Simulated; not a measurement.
**Na3YCl6: density, localisation and related maps**

Input

```
crystal:
  lattice:
    - [3.5613208383, 2.0561295446, 6.2878864813]
    - [-3.5613208383, 2.0561295446, 6.2878864813]
    - [0.0, -4.1122590893, 6.2878864813]
  atoms:
    - { symbol: Na, position: [0.8013341858, 0.8013341858, 0.8013341858] }
    - { symbol: Na, position: [0.5, 0.5, 0.5] }
    - { symbol: Na, position: [0.1986658142, 0.1986658142, 0.1986658142] }
    - { symbol: "Y", position: [0.0, 0.0, 0.0] }
    - { symbol: Cl, position: [0.2197297795, 0.629642116, 0.8934012358] }
    - { symbol: Cl, position: [0.8934012358, 0.2197297795, 0.629642116] }
    - { symbol: Cl, position: [0.629642116, 0.8934012358, 0.2197297795] }
    - { symbol: Cl, position: [0.370357884, 0.1065987642, 0.7802702205] }
    - { symbol: Cl, position: [0.1065987642, 0.7802702205, 0.370357884] }
    - { symbol: Cl, position: [0.7802702205, 0.370357884, 0.1065987642] }
kpoints:
  mp_grid: { grid: [4, 4, 4] }
hamiltonian:
  xc: lda
scf:
  occupations: { method: fermi_dirac, width: 0.02 }
relax:
  f_tol: 0.005
  cell: {}
output:
  write_density: true
  write_potential: true
  elf: true
  volumetric_format: npy
```

Run with:

```sh
dft run input.yaml --threads 4 --pin off --max-ram 7372MiB --backend cpu --events-out ev --progress --plain --runs-dir out
```

Below, planes, directions and counts refer to the conventional cell (a = 6.83 Å, b = 6.83 Å, c = 18.25 Å, α = 90.00°, β = 90.00°, γ = 120.00°).

The fields are those of the relaxed geometry.

Space group R-3; a structure from a database of computed crystals, not necessarily the ambient phase; started from the database structure prototype, which need not be the ambient phase.

All numbers below come from DFT, LDA, plane waves, PAW.

The density is the valence pseudo-density of a PAW calculation; it isn't the true density close to the nuclei.

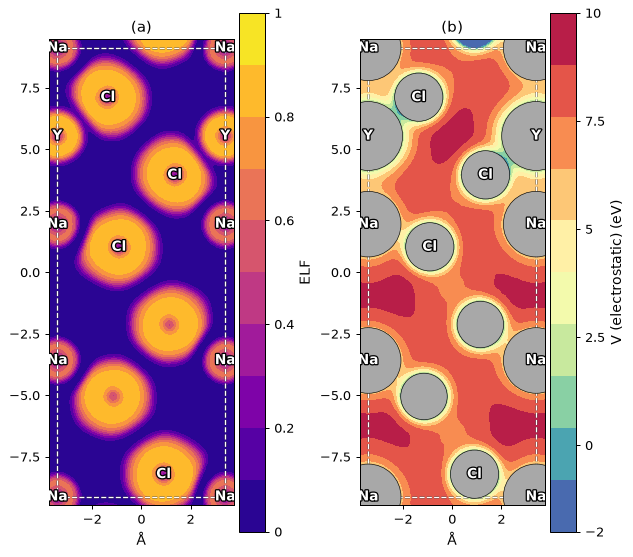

Figure 1. (a) ELF; (b) electrostatic potential (local pseudopotential plus Hartree) felt by an electron on the (100) plane of the conventional cell. Grey discs cover the atomic cores in the potential map.

Q: Interpret the plot.

A: Atoms in the plane: Na, Y and Cl.
Atoms just off the plane (Cl, 0.3 Å away) can leave unmarked features too.
Y–Cl (2.60 Å): the ELF peaks at about 0.85 in the valence shell of Cl, 0.7 Å from its nucleus, and is about 0.25 at the midpoint: a closed-shell, largely ionic contact.
Na–Cl (2.67 Å): the ELF peaks at about 0.90 in the valence shell of Cl, 0.8 Å from its nucleus, and falls to about 0 next to Na: a largely ionic contact.
Na–Cl (2.88 Å): the ELF peaks at about 0.85 in the valence shell of Cl, 0.8 Å from its nucleus, and is about 0.40 at the midpoint: an ionic contact with no shared pair.
The features right at Na and Y lie inside the PAW spheres, where the map follows smoothed inner orbitals and isn't to be read closely.
Outside the cores the potential energy rises away from the atoms and is highest about 2.1 Å from the nearest atoms; its zero is arbitrary.

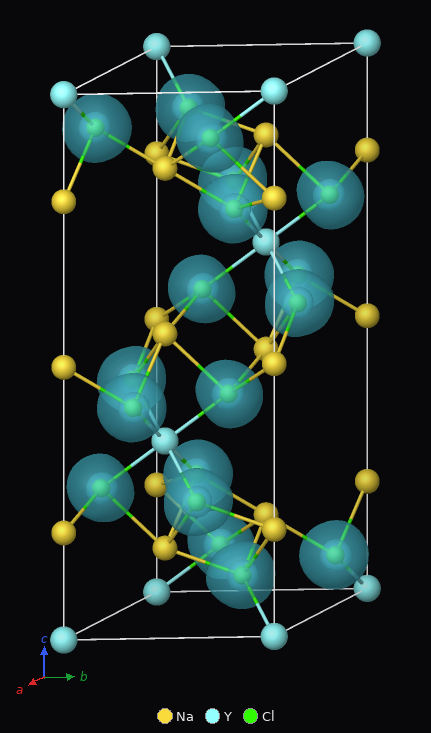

Figure 2. Isosurface of the ELF at 0.8 (cyan), seen slightly off an axis. Core shells and regions of very low density are left out. Sticks mark near contacts.

Q: Where are the electrons localised?

A: The surface consists of 18 regions wrapped around Cl (the valence shell of each), counted in one cell of 30 atoms. Regions shared between cells count once.

Q: Does the calculation give a band gap?

A: It is gapped, with a Kohn–Sham gap of 5.2 eV on the k-point mesh (the band edges may lie off the mesh, which would make the gap smaller).

The LDA relaxation behind this (10 atoms in its input) took 11 s of wall time on 4 threads of Intel Xeon 6975P-C (Granite Rapids), with a peak memory of 0.78 GiB. The host was shared, so the time is rough. The program was a development build.
